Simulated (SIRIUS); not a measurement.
## Energy of Ac along an even scaling of the cell

System: Ac (Fm-3m, 1 atom in the cell).
Method: Kohn-Sham DFT of a periodic cell, PBE, dojo-sr-pbe-0.4.1-standard, no spin polarisation (SIRIUS 7.12.0).

The 6 runs differ only in the geometry, by an even scaling of the cell at fixed fractional positions. The structure derives from an entry of the Crystallography Open Database.

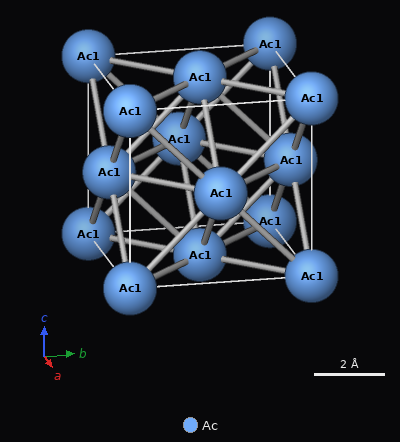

Figure 1. The structure of run 4 (ball-and-stick view of the cell 4 times as large as that of the calculation, set on its symmetry axes, seen slightly off an axis; atoms are numbered from 1 in the order of the input).

**Input of run 4**
```
{
  "control": {
    "processing_unit": "cpu",
    "verbosity": 2,
    "num_bands_to_print": 18,
    "print_forces": true,
    "print_stress": true
  },
  "parameters": {
    "electronic_structure_method": "pseudopotential",
    "xc_functionals": ["XC_GGA_X_PBE", "XC_GGA_C_PBE"],
    "gk_cutoff": 8.0,
    "pw_cutoff": 16.0,
    "ngridk": [9, 9, 9],
    "shiftk": [0, 0, 0],
    "smearing": "fermi_dirac",
    "smearing_width": 0.0018374661,
    "num_bands": 18,
    "num_mag_dims": 0,
    "num_dft_iter": 100,
    "energy_tol": 1e-08,
    "density_tol": 1e-06
  },
  "iterative_solver": {
    "type": "davidson",
    "min_tolerance": 1e-10
  },
  "mixer": {
    "type": "anderson",
    "beta": 0.7,
    "max_history": 8
  },
  "settings": {
    "tol_ne": 1e-10
  },
  "unit_cell": {
    "lattice_vectors": [
      [0.0, 5.051401591234, 5.051401591234],
      [5.051401591234, 0.0, 5.051401591234],
      [5.051401591234, 5.051401591234, 0.0]
    ],
    "atom_coordinate_units": "lattice",
    "atom_types": ["Ac"],
    "atom_files": {
      "Ac": "Ac.json"
    },
    "atoms": {
      "Ac": [
        [0.0, 0.0, 0.0]
      ]
    }
  }
}
```

Command:
```bash
upf_to_json Ac.upf
OMP_NUM_THREADS=1 sirius.scf --input=sirius.json --output=out.json --task=0
```

Run 5 differs from it as follows:
```diff
-      [0.0, 5.051401591234, 5.051401591234],
-      [5.051401591234, 0.0, 5.051401591234],
-      [5.051401591234, 5.051401591234, 0.0]
+      [0.0, 5.084203819376, 5.084203819376],
+      [5.084203819376, 0.0, 5.084203819376],
+      [5.084203819376, 5.084203819376, 0.0]
```

**Results, with one run withheld**

```tsv
run	volume per atom (Å³)	free energy per atom, from the lowest run given (meV)	pressure (GPa)
1	35.953	138.56	8.03
2	36.702	103.18	7.11
3	37.451	71.94	6.26
4	38.201	44.54	5.47
5	38.950	?	?
6	39.699	0.00	4.09
```

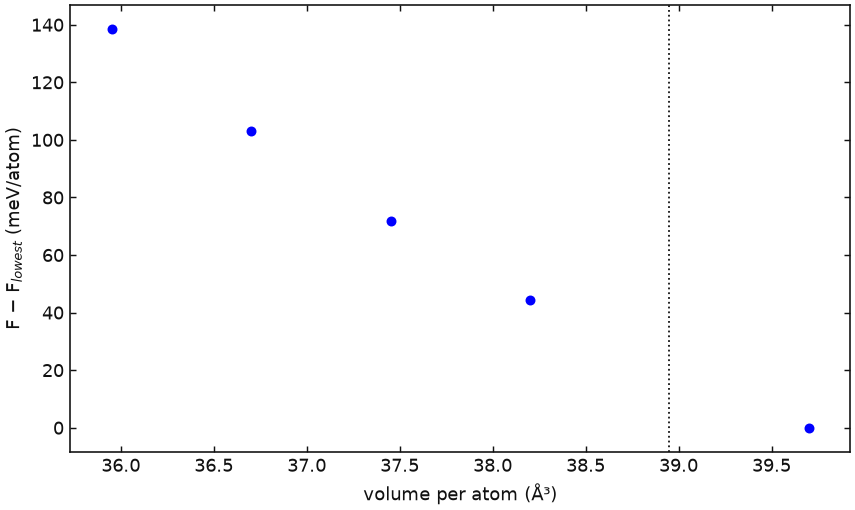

Figure 2. Free energy per atom of the runs given; the dotted line marks run 5.

What should run 5 give?

A cubic polynomial in V^(−2/3) (the Birch–Murnaghan form), fitted to the 5 runs given, misses them by at most 0.01 meV per atom. With x = V^(−2/3) − 0.08916 Å⁻², it reads F = 67.675 + 24201 x + 1.0043e+06 x² − 2.9121e+05 x³ (meV per atom). At run 5 it gives 20.66 meV per atom, and the run itself gives 20.65. The slope of the fit gives a pressure −dF/dV of 4.75 GPa there, and the run prints 4.75 GPa. The fit has no minimum inside this range.

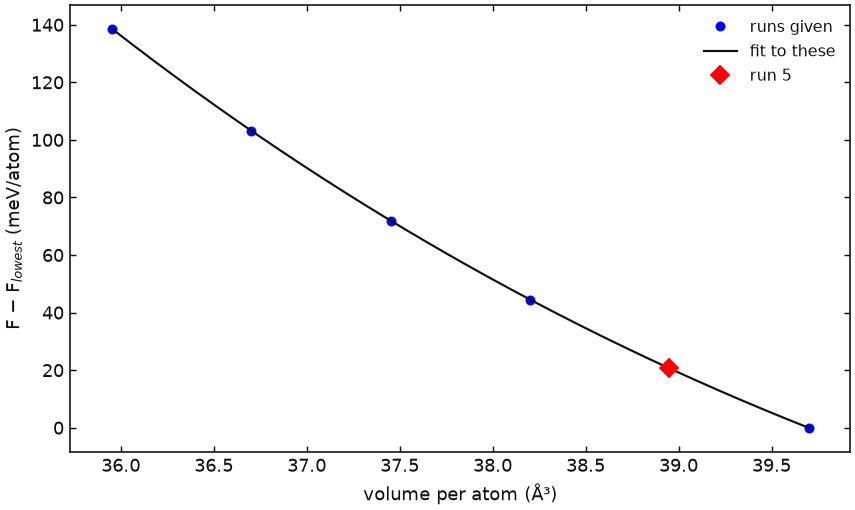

Figure 3. The fit and the withheld run.

**Some lines of the output (run 5)**
```
[...]
[find] Efermi                         :       0.56568201
[find] Total energy                   :    -155.33305515 (Ha),    -310.66611031 (Ry)
[find] Free energy (E-TS)             :    -155.33358961 (Ha),    -310.66717922 (Ry)
[find] Efermi                         :       0.56568469
[find] Total energy                   :    -155.33305517 (Ha),    -310.66611033 (Ry)
[find] Free energy (E-TS)             :    -155.33358962 (Ha),    -310.66717924 (Ry)
[find] Efermi                         :       0.56568511
[find] Total energy                   :    -155.33305518 (Ha),    -310.66611035 (Ry)
[find] Free energy (E-TS)             :    -155.33358963 (Ha),    -310.66717926 (Ry)
[find] Efermi                         :       0.56568520
[find] Efermi                         :       0.56568515
[find] Total energy                   :    -155.33305518 (Ha),    -310.66611036 (Ry)
[find] Free energy (E-TS)             :    -155.33358964 (Ha),    -310.66717927 (Ry)
[find] Efermi                         :       0.56568519
```

Notes: Spin–orbit coupling is left out, which matters for Ac.

Run times: 6 timed runs behind this (PBE single point) needed 51 to 88 s of wall time each (median 59 s), on one thread of Intel Xeon Platinum 8375C (Ice Lake). The hosts were shared, so the times are rough.
